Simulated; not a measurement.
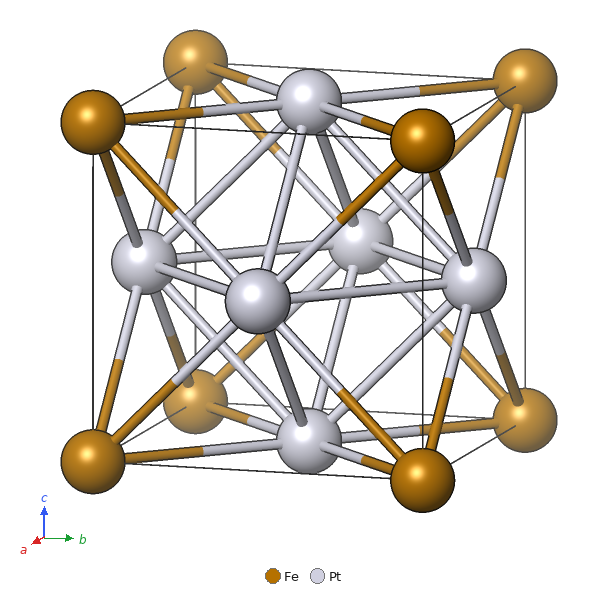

Figure: ball-and-stick view slightly off an axis. The parallelepiped is the conventional unit cell.

The lattice constants are a = 3.93 Å, b = 3.93 Å, c = 3.93 Å, α = 90.00°, β = 90.00°, γ = 90.00°.

Pairs joined by sticks: Fe–Pt up to 3.11 Å, Pt–Pt up to 3.11 Å (cut-off distances).

The composition is FePt3.

Name the space group.

Answer. Pm-3m (No. 221), with Fe on 1a and Pt on 3c.

Which prototype does it follow?

Answer. Cu₃Au (L1₂) type.

In how many dimensions do the bonds extend?

Answer. The bonds build a three-dimensional framework.

The structure was taken from a structure based on an entry of the Crystallography Open Database. The cell was then strained or its atoms displaced on purpose. It was run through an electronic-structure code as a DFT input.

At this level of theory the cell isn't at rest (stretched, at -7 GPa), so its distances can differ from those at equilibrium, the more so the softer the solid.

The r2SCAN single point behind this (4 atoms in its input) needed 94 s (wall time) on one thread of Intel Xeon 6975P-C (Granite Rapids), with a peak memory of 0.8 GiB. The host was shared with other jobs. The program was a development build.
